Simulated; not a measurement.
Input of the run:

```yaml
crystal:
  lattice:
    - [3.8313174605, 0.0, 0.0]
    - [-1.9156587303, 3.3180182508, 0.0]
    - [0.0, 0.0, 6.3326220002]
  atoms:
    - { symbol: Si, position: [0.6666666667, 0.3333333333, 0.9369905] }
    - { symbol: Si, position: [0.3333333333, 0.6666666667, 0.4369905] }
    - { symbol: Si, position: [0.6666666667, 0.3333333333, 0.5630095] }
    - { symbol: Si, position: [0.3333333333, 0.6666666667, 0.0630095] }
kpoints:
  mp_grid: { grid: [8, 8, 4] }
  band_path:
    path:
      - [0.0, 0.0, 0.0]
      - [0.5, 0.0, 0.0]
      - [0.3333333333, 0.3333333333, 0.0]
      - [0.0, 0.0, 0.0]
      - [0.0, 0.0, 0.5]
      - [0.5, 0.0, 0.5]
      - [0.3333333333, 0.3333333333, 0.5]
      - [0.0, 0.0, 0.5]
    npoints: 10
scf:
  occupations: { method: fermi_dirac, width: 0.05 }
hamiltonian:
  xc: r2scan
  pseudopotentials: { kind: all_electron, lapw: { basis_error: 0.002 } }
output:
  forces: true
  stress: true
  eigenvalues: true
```

System: hexagonal-diamond (lonsdaleite-type) Si, space group P6_3/mmc, 4 atoms in the cell.

Method: r2SCAN, all-electron LAPW, no spin polarisation, no spin-orbit coupling, 8×8×4 k mesh.

What will the density of states look like?

There is a gap; over the k points computed it is 0.60 eV (indirect; the smallest direct gap on the k mesh is 1.36 eV). Within the window shown, the tallest peak of the filled states lies 2.4 eV under the valence-band top, at about 3.2 states per eV and cell.

LDA, GGA and most meta-GGA functionals understate gaps. This isn't the form of Si at room conditions, which is diamond.

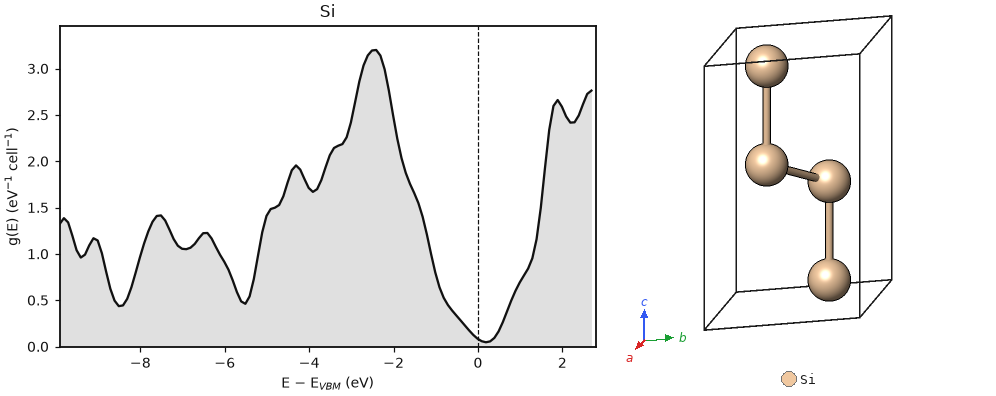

Density of states, beside the structure. Energies are counted from the top of the valence band. The DOS curve is built from the levels of the k mesh with Gaussians 0.55 eV wide, which also blur the band edges; ripples of that width can come from the mesh.

A run of the r2SCAN band structure behind this (4 atoms in its input) took 13 s of wall time on 2 threads of AMD EPYC 7R43 (Zen 3). The command was `dft run input.yaml --threads 2 --pin off --max-ram 6144MiB --backend cpu --events-out ev --progress --plain --runs-dir out`. The host was shared with other jobs. The program was a development build.
